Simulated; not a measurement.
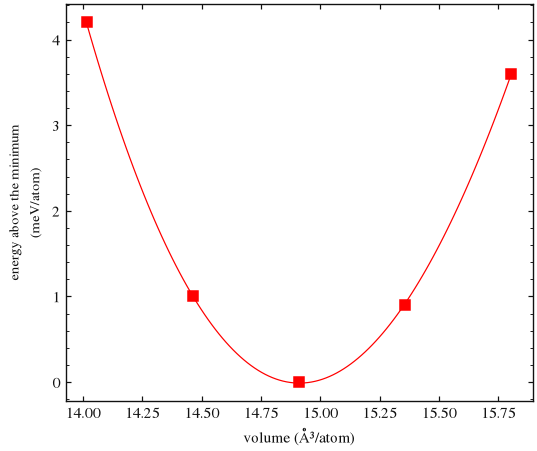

The figure shows the energy above the minimum against volume for SiO₂, space group I-42d (No. 122).

Cell as given: a = 5.060 Å, b = 5.060 Å, c = 5.060 Å, α = 121.48°, β = 121.48°, γ = 87.46°; 6 atoms.

Calculation: third-order Birch-Murnaghan fit to density functional energies at scaled volumes of the given relaxed cell, shape and atoms relaxed at each volume (as far as symmetry leaves them free); energies count from the fitted minimum; plane waves with PAW datasets, Γ-centred k mesh. Level: r2SCAN, no spin polarisation.

wave cutoff 500 eV; k mesh 8×8×8; occupations Gaussian; smearing width 0.02 eV.

> What equilibrium volume and bulk modulus follow from the curve?

A third-order Birch–Murnaghan fit gives V0 = 14.91 Å³/atom, B0 = 23.2 GPa.

Run times: 5 of the runs behind this (inputs of 6 atoms) took 2.3 to 3.2 min of wall time each (median 2.5 min), on one thread of Arm Neoverse V1. The hosts were shared, and the program was a development build.
